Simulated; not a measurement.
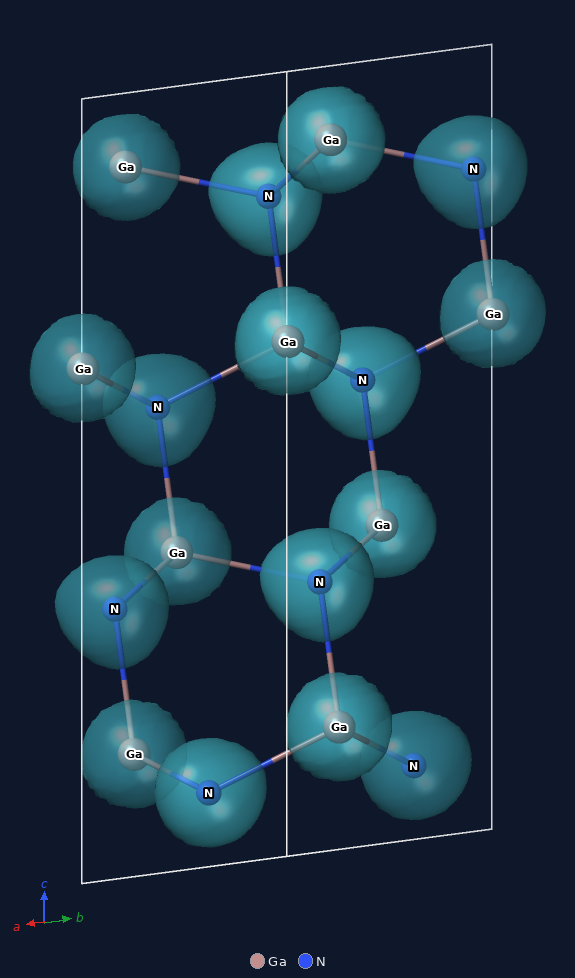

GaN. Isosurface of the valence charge density (pseudo) at 1 e/Å³ (cyan), seen along [110]. Sticks mark near contacts.

Space group Cm; not relaxed (largest force 0.9 eV/Å).

The calculation used an electronic-structure code, DFT r2SCAN, scalar-relativistic, plane waves, PAW.

```xyz
16
Lattice="-4.7746 2.7566 0.0000 -1.5915 -2.7566 0.0000 2.3873 -1.3783 10.3672" Properties=species:S:1:pos:R:3 pbc="T T T"
Ga   -3.1831    1.8378    1.6153
Ga   -1.5915   -0.9189    1.6153
Ga   -3.1831    1.8378    6.7989
Ga   -1.5915   -0.9189    6.7989
Ga   -1.5916    0.9189    9.3907
Ga    0.0000   -1.8378    9.3907
Ga   -1.5916    0.9189    4.2071
Ga    0.0000   -1.8378    4.2071
N     1.5916   -0.9189    8.7519
N    -1.5915   -0.9189    8.7519
N    -3.1831    1.8378    3.5683
N    -1.5915   -0.9189    3.5683
N    -1.5916    0.9189    0.9765
N    -4.7747    0.9189    0.9765
N    -1.5916    0.9189    6.1601
N     0.0000   -1.8378    6.1601
```

**How is the density connected at this value?**

At this value the density breaks into separate islands; it holds about 70 % of the electrons treated as valence (semicore included). It bridges none of the near contacts. It is pinched off along the sampled Ga–N (1.95 Å) contacts. On the grid the lowest density along these lines, outside the cores, is 0.73 e/Å³ (Ga–N, 1.95 Å).

Timing: a run of the r2SCAN single point behind this (8 atoms in its input) took 1.7 min of wall time on 2 threads of Arm Neoverse V2, with a peak memory of 0.91 GiB. Command: `dft run input.yaml --threads 2 --pin off --max-ram 5120MiB --backend cpu --events-out ev --progress --plain --runs-dir out`. The host was shared with other jobs. The program was a development build.
